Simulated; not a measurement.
Consider this structure.

```cif
data_structure
_symmetry_space_group_name_H-M 'P 1'
_symmetry_Int_Tables_number 1
_cell_length_a 7.1902
_cell_length_b 7.1902
_cell_length_c 6.1259
_cell_angle_alpha 90.000
_cell_angle_beta 90.000
_cell_angle_gamma 120.000
_cell_volume 274.27
loop_
_atom_site_label
_atom_site_type_symbol
_atom_site_fract_x
_atom_site_fract_y
_atom_site_fract_z
_atom_site_occupancy
Cs1 Cs 0.33333 0.66667 0.75000 1
Cs2 Cs 0.66667 0.33333 0.25000 1
Mg1 Mg 0.00000 0.00000 0.00000 1
Mg2 Mg 0.00000 0.00000 0.50000 1
Cl1 Cl 0.84199 0.68398 0.75000 1
Cl2 Cl 0.84199 0.15801 0.75000 1
Cl3 Cl 0.15801 0.31602 0.25000 1
Cl4 Cl 0.31602 0.15801 0.75000 1
Cl5 Cl 0.68398 0.84199 0.25000 1
Cl6 Cl 0.15801 0.84199 0.25000 1
```

Before looking at a picture, describe the arrangement of atoms.

Answer. The material is CsMgCl3. Its lattice is primitive hexagonal, its space group P6_3/mmc (No. 194). It has 10 atoms to the cell (2 Cs, 2 Mg, 6 Cl). The Cs atoms are each bonded to twelve Cl in an anticuboctahedral arrangement at 3.60 to 3.76 Å. Mg is linked to six Cl in an octahedral arrangement at 2.49 Å. Cl is linked to four Cs and two Mg in a distorted octahedral arrangement (3.60 to 3.76 Å to Cs, 2.49 Å to Mg). With all bonds counted the structure is a three-dimensional framework. Leaving out the bonds to Cs, what remains is MgCl3 chains along [001].

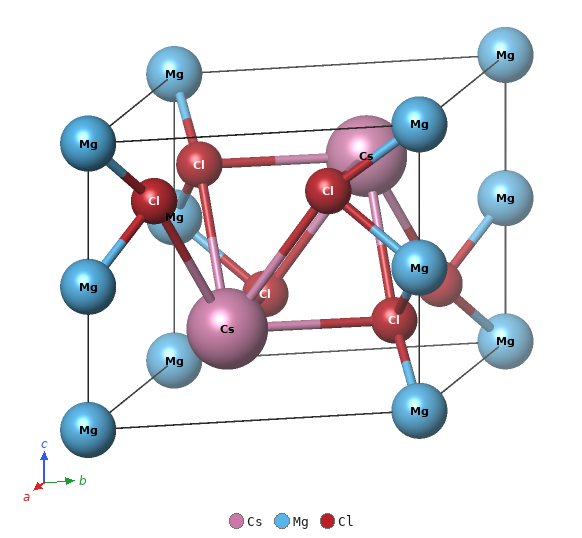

A ball-and-stick rendering, viewed slightly off an axis. The parallelepiped is the conventional unit cell.

Provenance: a structure listed in the Materials Project. The geometry was optimised with the program, DFT, r2SCAN+rVV10, plane waves, PAW.

Timing: the r2SCAN+rVV10 relaxation behind this (10 atoms in its input) needed 60 s (wall time) on 4 threads of Arm Neoverse V1, with a peak memory of 1.7 GiB. The command was `dft run input.yaml --threads 4 --pin off --max-ram 4608MiB --backend cpu --events-out ev --progress --plain --runs-dir out`. The host was shared, so the time is rough. The program was a development build.
